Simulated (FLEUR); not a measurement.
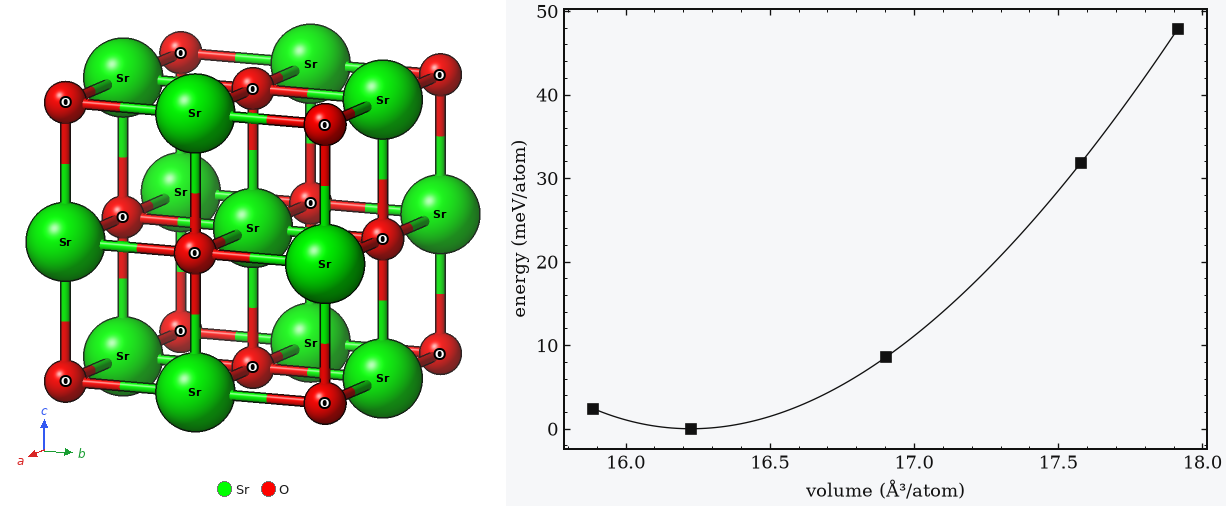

The plot gives the computed energy against volume for SrO, space group Fm-3m (No. 225). The conventional cell is drawn beside the plot.

The given structure:
```
Sr O
1.0
     0.00000    2.56630    2.56630
     2.56630    0.00000    2.56630
     2.56630    2.56630    0.00000
Sr O
1 1
Direct
  0.50000 0.50000 0.50000
  0.00000 0.00000 0.00000
```

Calculation (FLEUR MaX-R8.1 (later development tree)): all-electron LAPW DFT, no spin polarisation; energies at scaled volumes of the given cell, shape and fractions fixed, counted from the fit's minimum, third-order Birch-Murnaghan fit. Level: LDA.

| setting | value |
| --- | --- |
| k mesh | 9×9×9 |
| occupations | Fermi–Dirac |
| smearing width | 0.05 eV |
| potentials | all electron |
| program settings | basis FLAPW, kmax 4.1 1/bohr |

This calculation gives: equilibrium volume 16.23 Å³/atom and bulk modulus 105 GPa.

Now the level changes from LDA to PBEsol. Predict the effect.

The equilibrium volume rises from 16.23 to 16.80 Å³/atom (+3.5 %) and the bulk modulus falls from 105 to 94 GPa (−10 %).

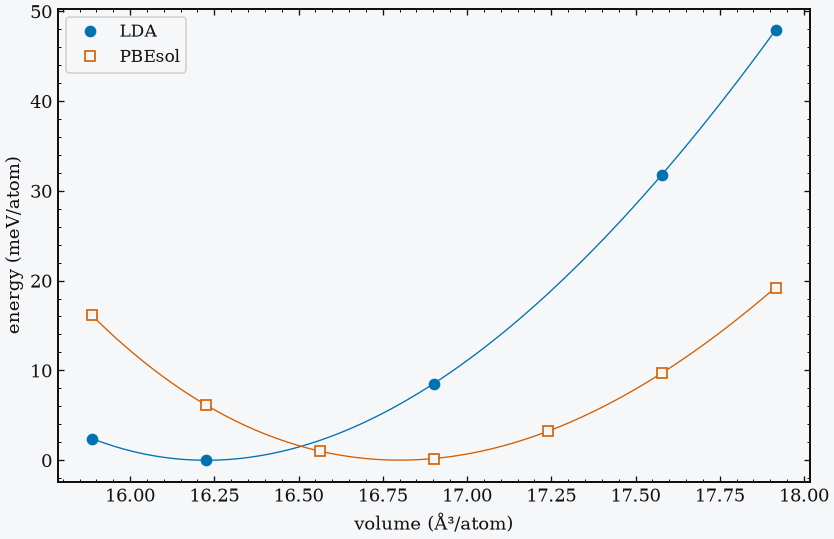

The two results together.

V0 and the bulk modulus come from third-order Birch–Murnaghan fits.
